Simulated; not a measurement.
Read the following structure.

```cif
data_structure
_symmetry_space_group_name_H-M 'P 1'
_symmetry_Int_Tables_number 1
_cell_length_a 2.7183
_cell_length_b 2.7183
_cell_length_c 4.1806
_cell_angle_alpha 90.000
_cell_angle_beta 90.000
_cell_angle_gamma 90.000
_cell_volume 30.89
loop_
_atom_site_label
_atom_site_type_symbol
_atom_site_fract_x
_atom_site_fract_y
_atom_site_fract_z
_atom_site_occupancy
Ir1 Ir 0.00000 0.00000 0.00000 1
Ir2 Ir 0.50000 0.50000 0.50000 1
```

> Characterise the structure given above.

The element is iridium. Space group: I4/mmm (No. 139). Lattice: body-centred tetragonal. The cell holds two atoms. About every Ir there are twelve Ir in a cuboctahedral arrangement at 2.72 to 2.84 Å. The bonds build a three-dimensional framework.

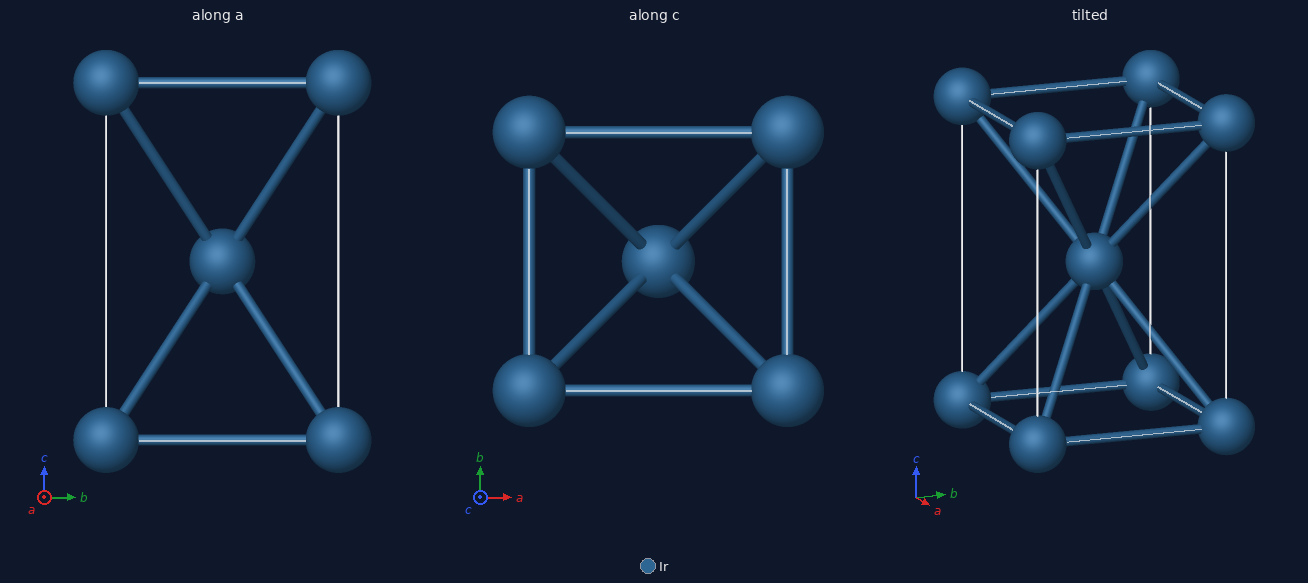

A ball-and-stick rendering, viewed along the a axis, along the c axis and slightly off an axis. One conventional unit cell is framed, with atoms on its boundary repeated. Colours: iridium blue.

The starting point was a structure as deposited in the Crystallography Open Database. The cell was then strained or its atoms displaced on purpose. It went into a calculation with the program.

At this level of theory the run's own cell isn't at rest (stretched, at -24 GPa), so its distances can differ from those at equilibrium, the more so the softer the solid.

Run time: the r2SCAN single point behind this took 31 s of wall time on one thread of Arm Neoverse V1, with a peak memory of 0.6 GiB. The command was `dft run input.yaml --threads 1 --pin off --max-ram 2560MiB --backend cpu --events-out ev --progress --plain --runs-dir out`. The host was shared, so the time is rough. The program was a development build.
